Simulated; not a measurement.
## Run report: InSi₈C₈, geometry relaxation (part 4 of 5)

InSi₈C₈ (defect cell, 17 atoms in the cell); DFT PBE-D3(BJ), scalar-relativistic, plane waves, PAW, PAW set soft_1, spin-polarised; cutoff 420 eV, 2×2×2 k-mesh, Gaussian smearing of 0.05 eV, collinear spins. The structure derives from an entry of the Crystallography Open Database. It belongs to a series of runs on one base structure; here: end point A relaxed.

Geometry of the input (Å; fractional positions):
```
-3.0760  -5.3278  0.0000
4.6140  -2.6639  0.0000
0.0000  0.0000  5.0480
Si 0.5000  0.6667  0.0000
Si 0.5000  0.3333  0.5000
C  0.5000  0.6667  0.3750
C  0.5000  0.3333  0.8750
Si 0.2500  0.1667  0.0000
Si 0.2500  0.8333  0.5000
C  0.2500  0.1667  0.3750
C  0.2500  0.8333  0.8750
Si 0.0000  0.6667  0.0000
Si 0.0000  0.3333  0.5000
C  0.0000  0.6667  0.3750
C  0.0000  0.3333  0.8750
Si 0.7500  0.1667  0.0000
Si 0.7500  0.8333  0.5000
C  0.7500  0.1667  0.3750
C  0.7500  0.8333  0.8750
In 0.8718  0.5781  0.6902
```

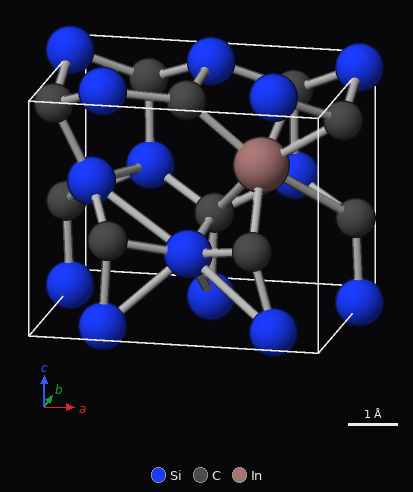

*The geometry at step 33 of the log (ball-and-stick view of the cell of the calculation, seen slightly off an axis).*

### Trajectory as extended XYZ, continued
```
17
Lattice="-3.0760 -5.3278 0.0000 4.6140 -2.6639 0.0000 0.0000 0.0000 5.0480" Properties=species:S:1:pos:R:3:forces:R:3 step=25 energy=-12686.18241
Si    1.6611   -4.5357    0.0374    0.2704  -0.6340  -0.0990
Si    0.1673   -3.3461    1.6153   -0.9074  -0.2753   1.6159
C     1.6426   -4.5216    1.8601    0.0132  -0.3982   0.2266
C     0.0335   -3.6129    4.8883   -0.2469  -0.0798  -1.9817
Si   -0.0573   -1.7289   -0.0594    0.3683  -0.0479  -0.3281
Si    3.0835   -3.5918    2.5418   -0.3095   0.2783  -0.0611
C     0.0014   -1.4729    1.7259   -0.7764   0.1670  -0.6452
C     3.0639   -3.6034    4.3761   -0.0657   0.0579  -0.0197
Si    3.0782   -1.9029    0.1569    0.0730   0.0125  -0.4091
Si    1.3244   -1.8360    2.7955    1.6512  -0.1331   1.3228
C     3.1481   -1.8081    1.9694   -0.3443  -0.0524   0.1737
C     1.5561   -1.0221    4.5307    0.0552  -0.0571   0.1646
Si   -1.6384   -4.5450    0.1963   -0.3341  -0.0210   0.2323
Si    1.6581   -6.3107    2.5990   -0.2972  -0.0217  -0.2615
C    -1.4892   -4.1506    1.8794    0.9795  -0.2418   0.4456
C     1.5360   -6.3398    4.4741   -0.2783   0.4150  -0.0244
In   -0.3277   -5.1343    3.2329    0.1491   1.0314  -0.3524
17
Lattice="-3.0760 -5.3278 0.0000 4.6140 -2.6639 0.0000 0.0000 0.0000 5.0480" Properties=species:S:1:pos:R:3:forces:R:3 step=26 energy=-12686.42424
Si    1.6966   -4.5165    0.0683    0.2603  -0.1168  -0.2328
Si    0.1018   -3.4006    1.6122   -0.1913   0.4951  -0.0719
C     1.6006   -4.5850    1.8815    0.0811  -0.0547  -0.1890
C     0.0414   -3.5370    4.8114   -0.0533   0.0819   0.4191
Si   -0.0137   -1.6881   -0.0401    0.0926   0.2299  -0.0323
Si    3.0363   -3.6310    2.5333   -0.0931   0.4471   0.2293
C    -0.0385   -1.5923    1.7748    0.1206   0.1789   0.2554
C     3.0846   -3.5895    4.3715   -0.0587   0.1198   0.2147
Si    3.0793   -1.8847    0.1161    0.0345  -0.0833   0.1975
Si    1.4152   -1.7718    2.8254    0.1331  -0.2624  -0.3592
C     3.1085   -1.8553    1.9449    0.3695   0.1767  -0.1478
C     1.5790   -0.9471    4.5183   -0.3530  -0.3540   0.1942
Si   -1.6995   -4.4913    0.1884   -0.0804  -0.3010   0.0418
Si    1.6307   -6.3914    2.5407    0.0551  -0.1553  -0.2120
C    -1.4747   -4.2991    1.9015   -0.2958  -0.1204  -0.0719
C     1.4959   -6.2680    4.4414    0.2135  -0.2171  -0.0027
In   -0.2020   -5.0139    3.3304   -0.2346  -0.0644  -0.2325
17
Lattice="-3.0760 -5.3278 0.0000 4.6140 -2.6639 0.0000 0.0000 0.0000 5.0480" Properties=species:S:1:pos:R:3:forces:R:3 step=27 energy=-12686.24747 accepted=F
Si    1.7138   -4.6026    0.0528   -0.4048   0.0568   0.3963
Si    0.0820   -3.2770    1.7177    0.3641  -0.5937  -0.1258
C     1.6151   -4.5108    1.8691    0.2360  -0.1530   0.3744
C     0.0340   -3.6818    4.9491   -0.0575   1.0127  -0.5269
Si   -0.0247   -1.8028   -0.0979   -0.0681  -0.1063  -0.1532
Si    3.0338   -3.5146    2.5322    0.0557  -0.6543  -0.1436
C    -0.0282   -1.4406    1.7148    0.0621  -0.0318  -0.2141
C     3.0831   -3.6381    4.3643    0.1054  -0.1769  -0.1784
Si    3.1073   -1.9434    0.0876    0.0669   0.0712   0.0908
Si    1.4528   -1.7102    2.7224   -0.7191   0.0617   0.3173
C     3.1461   -1.7499    1.9019   -0.2188  -0.2918   0.1634
C     1.5751   -1.0935    4.5029    0.2226   0.5445  -0.2378
Si   -1.7185   -4.6567    0.2569    0.0865   0.0665   0.0131
Si    1.6165   -6.2891    2.5483    0.1198   0.0178   0.1419
C    -1.5080   -4.2100    1.9207    0.1004  -0.0601   0.1303
C     1.5395   -6.3733    4.4354   -0.1232   0.4585   0.1464
In   -0.2780   -4.9685    3.3418    0.1723  -0.2219  -0.1939
17
Lattice="-3.0760 -5.3278 0.0000 4.6140 -2.6639 0.0000 0.0000 0.0000 5.0480" Properties=species:S:1:pos:R:3:forces:R:3 step=28 energy=-12686.49869
Si    1.6927   -4.5417    0.0593   -0.0230  -0.0493  -0.0353
Si    0.0969   -3.3525    1.6406   -0.0574   0.1068  -0.0463
C     1.6145   -4.5637    1.8765    0.0343  -0.1129  -0.0529
C     0.0287   -3.5642    4.8423    0.0350  -0.1214   0.0730
Si   -0.0220   -1.7120   -0.0582   -0.0578   0.0689   0.1228
Si    3.0401   -3.5901    2.5445   -0.1071   0.0054   0.0056
C    -0.0263   -1.5257    1.7608    0.0385  -0.0563  -0.0117
C     3.0795   -3.5971    4.3802   -0.0471   0.0063   0.0294
Si    3.0927   -1.9005    0.1212    0.0209   0.0631  -0.0324
Si    1.4212   -1.7823    2.8032   -0.1017  -0.1383  -0.1131
C     3.1300   -1.8218    1.9411    0.0270   0.0323  -0.0073
C     1.5734   -1.0017    4.5171    0.1269   0.0998   0.0367
Si   -1.7012   -4.5557    0.2017    0.0108   0.0157  -0.0101
Si    1.6343   -6.3624    2.5443    0.0089   0.0516  -0.0417
C    -1.4879   -4.2706    1.8977    0.0141   0.0014  -0.0341
C     1.5152   -6.3026    4.4424   -0.0217   0.0684  -0.0371
In   -0.2399   -5.0184    3.3054    0.0995  -0.0415   0.1545
17
Lattice="-3.0760 -5.3278 0.0000 4.6140 -2.6639 0.0000 0.0000 0.0000 5.0480" Properties=species:S:1:pos:R:3:forces:R:3 step=29 energy=-12686.50401
Si    1.6958   -4.5373    0.0570    0.0112  -0.0208   0.0205
Si    0.0845   -3.3583    1.6336   -0.0147  -0.2200   0.0265
C     1.6175   -4.5823    1.8693   -0.0479   0.0357  -0.0188
C     0.0312   -3.5524    4.8415   -0.0042   0.0700  -0.0119
Si   -0.0267   -1.6861   -0.0324    0.0443  -0.0396  -0.1073
Si    3.0224   -3.5907    2.5497   -0.0377   0.1076   0.0129
C    -0.0417   -1.5439    1.7828    0.0570   0.0598  -0.0063
C     3.0744   -3.5853    4.3856    0.0454   0.0222   0.0470
Si    3.0953   -1.8853    0.1184    0.0073  -0.0355  -0.0027
Si    1.4172   -1.7950    2.8039    0.0706   0.0851   0.0431
C     3.1322   -1.8211    1.9371   -0.0236  -0.0178   0.0426
C     1.5721   -0.9891    4.5140    0.0244  -0.0519   0.0252
Si   -1.6987   -4.5465    0.1912   -0.0428   0.0012   0.0294
Si    1.6440   -6.3717    2.5291   -0.0111  -0.0342  -0.0202
C    -1.4831   -4.3042    1.8943    0.0349  -0.0081   0.0006
C     1.5219   -6.2930    4.4290   -0.0789   0.0453   0.0359
In   -0.2165   -5.0206    3.3158   -0.0341   0.0011  -0.1165
17
Lattice="-3.0760 -5.3278 0.0000 4.6140 -2.6639 0.0000 0.0000 0.0000 5.0480" Properties=species:S:1:pos:R:3:forces:R:3 step=31 energy=-12686.54192
Si    1.7140   -4.5263    0.0595    0.0007   0.0859  -0.1013
Si    0.0560   -3.4030    1.5956   -0.1400  -0.0593  -0.2782
C     1.5997   -4.5563    1.8729    0.0355  -0.0063   0.0728
C     0.0508   -3.5273    4.8199   -0.0027  -0.0800  -0.1032
Si   -0.0108   -1.6782   -0.0142    0.0183   0.1141  -0.1244
Si    3.0229   -3.5797    2.5579   -0.0361   0.0690   0.1498
C    -0.0521   -1.6021    1.8095   -0.0916   0.0295   0.4008
C     3.0956   -3.5785    4.3975   -0.0262  -0.0215   0.0036
Si    3.1082   -1.8817    0.1217    0.0337  -0.0920   0.0069
Si    1.4357   -1.7672    2.7934    0.3493  -0.0172   0.0335
C     3.1401   -1.8169    1.9378    0.0704   0.1762  -0.0408
C     1.5804   -1.0003    4.5125    0.0163  -0.0711  -0.1078
Si   -1.7447   -4.5761    0.1870   -0.1385  -0.0841  -0.0198
Si    1.6452   -6.3510    2.5203   -0.0580  -0.0937   0.0523
C    -1.5006   -4.3441    1.8853    0.0643  -0.0144   0.1234
C     1.5152   -6.2740    4.4237    0.0679   0.0828   0.0074
In   -0.2141   -5.0001    3.3397   -0.1635  -0.0184  -0.0746
17
Lattice="-3.0760 -5.3278 0.0000 4.6140 -2.6639 0.0000 0.0000 0.0000 5.0480" Properties=species:S:1:pos:R:3:forces:R:3 step=32 energy=-12686.56872
Si    1.7192   -4.5067    0.0588   -0.0324   0.0048  -0.0248
Si    0.0323   -3.4328    1.5652   -0.1479   0.2309  -0.2508
C     1.5964   -4.5608    1.8758    0.0302   0.1015  -0.0215
C     0.0472   -3.5098    4.7933    0.1438   0.0370   0.1666
Si   -0.0010   -1.6633   -0.0017    0.0119   0.1354   0.1770
Si    3.0136   -3.5674    2.5774   -0.0040  -0.1245  -0.0157
C    -0.0604   -1.6369    1.8456    0.0934  -0.1645   0.1355
C     3.1051   -3.5652    4.4120    0.0179  -0.0935  -0.0022
Si    3.1205   -1.8752    0.1249    0.0161   0.0344   0.0598
Si    1.4610   -1.7688    2.7985   -0.1364  -0.0550  -0.0761
C     3.1468   -1.8087    1.9384    0.1125  -0.0132  -0.1506
C     1.5919   -0.9999    4.5092   -0.0933   0.0064  -0.0302
Si   -1.7745   -4.5806    0.1741   -0.1202  -0.2129   0.0745
Si    1.6476   -6.3628    2.5106    0.0860   0.1266   0.0911
C    -1.5068   -4.3866    1.8790   -0.0754   0.0956  -0.0888
C     1.5088   -6.2464    4.4160    0.2200  -0.0686  -0.0518
In   -0.2058   -4.9909    3.3428   -0.1223  -0.0403   0.0078
17
Lattice="-3.0760 -5.3278 0.0000 4.6140 -2.6639 0.0000 0.0000 0.0000 5.0480" Properties=species:S:1:pos:R:3:forces:R:3 step=33 energy=-12686.67247
Si    1.7209   -4.4902    0.0426   -0.1161   0.2180   0.0953
Si   -0.0321   -3.4460    1.4900    0.1305  -0.6053  -0.1906
C     1.5756   -4.5166    1.8713   -0.0222   0.0790   0.0571
C     0.1181   -3.4549    4.7549    0.4802  -0.1120  -0.1968
Si    0.0356   -1.6119    0.0704   -0.2829  -0.2222  -0.4678
Si    3.0275   -3.5770    2.5987    0.1431   0.1900   0.0730
C    -0.0458   -1.6951    1.9163    0.0188  -0.0814  -0.2668
C     3.1399   -3.5789    4.4355   -0.0438  -0.0842  -0.1508
Si    3.1596   -1.8751    0.1189    0.0061  -0.0451   0.0350
Si    1.4949   -1.8223    2.7991    0.1200   0.0333   0.4424
C     3.1953   -1.8040    1.9257   -0.4123  -0.1270   0.2130
C     1.6187   -1.0437    4.4957    0.2423   0.1619  -0.1912
Si   -1.9234   -4.7125    0.1946   -0.1809   0.0475   0.1863
Si    1.6546   -6.2885    2.5182   -0.2961   0.0074  -0.1142
C    -1.5411   -4.3639    1.8520    0.0809   0.0410  -0.2201
C     1.5240   -6.2210    4.3900    0.2294   0.0591   0.1605
In   -0.2804   -4.9612    3.3460   -0.0974   0.4402   0.5360
17
Lattice="-3.0760 -5.3278 0.0000 4.6140 -2.6639 0.0000 0.0000 0.0000 5.0480" Properties=species:S:1:pos:R:3:forces:R:3 step=34 energy=-12686.81933
Si    1.7397   -4.4603    0.0374   -0.0067  -0.0881   0.0817
Si   -0.0779   -3.4934    1.4035    0.3140  -0.3974   0.1804
C     1.5512   -4.4621    1.8803    0.1471  -0.1098   0.1453
C     0.2225   -3.4085    4.7067    0.3888  -0.2088  -0.3914
Si    0.0727   -1.5955    0.0932   -0.6449  -0.4950  -0.1415
Si    3.0506   -3.5815    2.6160    0.7869  -0.2740  -0.1680
C    -0.0326   -1.7756    1.9557   -0.1818   0.1316  -0.6046
C     3.1788   -3.5974    4.4457   -0.3186  -0.0221  -0.4493
Si    3.1887   -1.8814    0.1240    0.1210  -0.1013  -0.0490
Si    1.5274   -1.8446    2.8117   -0.4554   0.2340   0.1465
C     3.2075   -1.8037    1.9309   -0.6819  -0.1980   0.3376
C     1.6485   -1.0689    4.4845    0.6158   0.3448  -0.1357
Si   -2.0792   -4.8228    0.2218   -0.2657   0.5827   0.4783
Si    1.6371   -6.2262    2.5260   -0.2381  -0.1385  -0.1281
C    -1.5816   -4.3508    1.8241    0.3274  -0.0734  -0.1523
C     1.5372   -6.1865    4.3841    0.2549   0.0423   0.0468
In   -0.3490   -4.9037    3.3742   -0.1623   0.7710   0.8033
17
Lattice="-3.0760 -5.3278 0.0000 4.6140 -2.6639 0.0000 0.0000 0.0000 5.0480" Properties=species:S:1:pos:R:3:forces:R:3 step=35 energy=-12686.84852
Si    1.7717   -4.4506    0.0324    0.3659  -0.7061   0.5333
Si   -0.0860   -3.5378    1.3398    0.3662  -0.1822   0.6160
C     1.5426   -4.4030    1.9080    0.3253  -0.4746  -0.2619
C     0.3639   -3.3873    4.6702   -0.6186  -0.0620  -0.3096
Si    0.0953   -1.6184    0.0637   -0.6656  -1.3818   0.0842
Si    3.1223   -3.6146    2.5997   -0.0232   0.0448  -0.4636
C    -0.0176   -1.8224    1.9254   -0.1128   0.2694  -0.4708
C     3.2112   -3.6441    4.4097   -0.4290   0.4134  -0.3533
Si    3.2102   -1.9098    0.1261   -0.6436   0.0386  -0.0662
Si    1.5241   -1.8225    2.8125   -0.3035  -0.1977  -0.2329
C     3.1736   -1.8169    1.9519   -0.1420  -0.1746   0.1212
C     1.6833   -1.0811    4.4749    0.3631   0.8823   0.1643
Si   -2.2370   -4.9161    0.2871    1.6450   1.8436   0.8731
Si    1.5896   -6.1625    2.5625   -0.2259  -0.3190  -0.5780
C    -1.6218   -4.2906    1.8191    0.2964  -0.4209  -0.4680
C     1.5555   -6.1686    4.4043    0.1602  -0.4025   0.0608
In   -0.4392   -4.8164    3.4325   -0.3578   0.8304   0.7510
17
Lattice="-3.0760 -5.3278 0.0000 4.6140 -2.6639 0.0000 0.0000 0.0000 5.0480" Properties=species:S:1:pos:R:3:forces:R:3 step=36 energy=-12687.20486
Si    1.8225   -4.5477    0.0334   -0.1799   0.0088   0.0717
Si    0.0043   -3.5504    1.4289    0.1723   0.2553  -0.3219
C     1.5793   -4.4888    1.8931   -0.1190  -0.1456  -0.0536
C     0.4447   -3.3743    4.7439   -0.3061  -0.4635  -0.2083
Si    0.0741   -1.6513    0.0113    0.0062   0.1451   0.3781
Si    3.1016   -3.6159    2.5303   -0.1207  -0.1558   0.0616
C    -0.0148   -1.7782    1.8752   -0.0992  -0.1813  -0.0798
C     3.1928   -3.6451    4.3428   -0.0618   0.1082   0.2746
Si    3.1634   -1.9227    0.0757   -0.0114  -0.1102   0.2068
Si    1.5062   -1.7182    2.7891    0.0741   0.2990  -0.0778
C     3.1187   -1.8393    1.9102    0.0879  -0.2430  -0.0764
C     1.6682   -1.0024    4.4813    0.2858  -0.1946  -0.3243
Si   -2.1930   -4.8890    0.3610   -0.3411   0.0603   0.1605
Si    1.5195   -6.2345    2.5381    0.1117   0.3391   0.0946
C    -1.5856   -4.2820    1.8570    0.1843  -0.1972  -0.0360
C     1.5394   -6.2556    4.3971    0.2651   0.4742  -0.1709
In   -0.4997   -4.6675    3.5516    0.0515   0.0015   0.1008
17
Lattice="-3.0760 -5.3278 0.0000 4.6140 -2.6639 0.0000 0.0000 0.0000 5.0480" Properties=species:S:1:pos:R:3:forces:R:3 step=37 energy=-12687.26097
Si    1.7945   -4.5160    0.0508    0.3370  -0.0199  -0.2642
Si    0.0099   -3.5852    1.3944    0.0601   0.1395   0.2097
C     1.5663   -4.5139    1.9011    0.0560  -0.0198  -0.1474
C     0.4105   -3.3595    4.7234    0.3847   0.0617   0.6046
Si    0.0798   -1.6314    0.0479   -0.2235   0.2281  -0.0981
Si    3.0890   -3.6679    2.5665   -0.0857   0.1806   0.0991
C    -0.0381   -1.8533    1.9050    0.2896   0.2709   0.0849
C     3.1764   -3.6329    4.3861   -0.0123   0.0305  -0.4548
Si    3.1602   -1.9249    0.0942    0.3475   0.0685  -0.3997
Si    1.5259   -1.5423    2.6961   -0.0423   0.2317   0.1591
C     3.1448   -1.9103    1.9267   -0.2572  -0.0332   0.0766
C     1.6816   -1.0126    4.4599   -0.0450   0.1776  -0.0958
Si   -2.2375   -4.8680    0.3445    0.1822  -0.2230  -0.3201
Si    1.5471   -6.2493    2.5321   -0.2326   0.0247   0.2317
C    -1.5602   -4.3509    1.8469   -0.3016  -0.4736   0.1656
C     1.5726   -6.1955    4.3818   -0.4168  -0.3804   0.0476
In   -0.4812   -4.6490    3.5626   -0.0397  -0.2639   0.1012
17
Lattice="-3.0760 -5.3278 0.0000 4.6140 -2.6639 0.0000 0.0000 0.0000 5.0480" Properties=species:S:1:pos:R:3:forces:R:3 step=38 energy=-12687.34558
Si    1.8047   -4.5277    0.0459    0.2328   0.0647  -0.2085
Si    0.0267   -3.5826    1.4167   -0.2971   0.1783   0.3355
C     1.5735   -4.5338    1.8936    0.0736  -0.0147  -0.0096
C     0.4162   -3.3623    4.7518    0.4035   0.4120   0.4272
Si    0.0768   -1.6183    0.0504   -0.1910  -0.1425  -0.1528
Si    3.0715   -3.6613    2.5649    0.1423   0.0012  -0.1336
C    -0.0363   -1.8321    1.9116    0.0893  -0.2278  -0.0299
C     3.1720   -3.6238    4.3717   -0.0310  -0.2324  -0.2534
Si    3.1643   -1.9250    0.0698    0.1362   0.0953   0.0287
Si    1.5266   -1.4890    2.6820    0.0068   0.3616  -0.1911
C     3.1353   -1.9162    1.9164   -0.3656   0.0223  -0.0584
C     1.6838   -1.0024    4.4441   -0.0933  -0.1332   0.1345
Si   -2.2347   -4.8816    0.3409    0.2398   0.1489  -0.0497
Si    1.5348   -6.2654    2.5359   -0.0344  -0.0096  -0.0421
C    -1.5601   -4.3903    1.8645   -0.2064  -0.3593  -0.0837
C     1.5603   -6.2095    4.3733   -0.1974  -0.2047   0.3107
In   -0.4739   -4.6414    3.5865    0.0921   0.0397  -0.0238
17
Lattice="-3.0760 -5.3278 0.0000 4.6140 -2.6639 0.0000 0.0000 0.0000 5.0480" Properties=species:S:1:pos:R:3:forces:R:3 step=39 energy=-12687.56565
Si    1.8280   -4.5400    0.0420    0.0431   0.1451  -0.0153
Si    0.0491   -3.5898    1.4599   -0.3112   0.0456   0.2966
C     1.5851   -4.5721    1.8877    0.1186  -0.1499   0.0580
C     0.4519   -3.3432    4.8103    0.3488   0.3509   0.1314
Si    0.0708   -1.6085    0.0514   -0.0531  -0.3027  -0.2261
Si    3.0518   -3.6745    2.5505    0.3123  -0.1201  -0.3153
C    -0.0421   -1.8361    1.9187    0.0037  -0.3229   0.0615
C     3.1663   -3.6270    4.3413    0.1962  -0.2776   0.0759
Si    3.1661   -1.9345    0.0390   -0.4245   0.0537   0.2339
Si    1.5274   -1.3089    2.6060    0.0308   0.5696  -0.5435
C     3.1013   -1.9438    1.8946   -0.3857   0.3150   0.0208
C     1.6892   -0.9928    4.4143   -0.2195  -0.3305   0.1798
Si   -2.2396   -4.8965    0.3436    0.2635   0.4186  -0.3683
Si    1.5082   -6.2992    2.5411   -0.1455   0.1024  -0.0200
C    -1.5594   -4.4792    1.8953   -0.1229  -0.6569   0.1939
C     1.5433   -6.2233    4.3772    0.1350  -0.0212   0.2635
In   -0.4559   -4.5935    3.6468    0.2109   0.1812  -0.0253
```

Time and hardware: the PBE-D3(BJ) relaxation behind this (17 atoms in its input) took 5.9 min on one thread of Arm Neoverse V2, with a peak memory of 0.47 GiB. Launch command: `dft run input.yaml --threads 1 --pin off --max-ram 3072MiB --backend cpu --events-out ev --progress --plain --runs-dir out`. The host was shared, so the time is rough. The program was a development build.
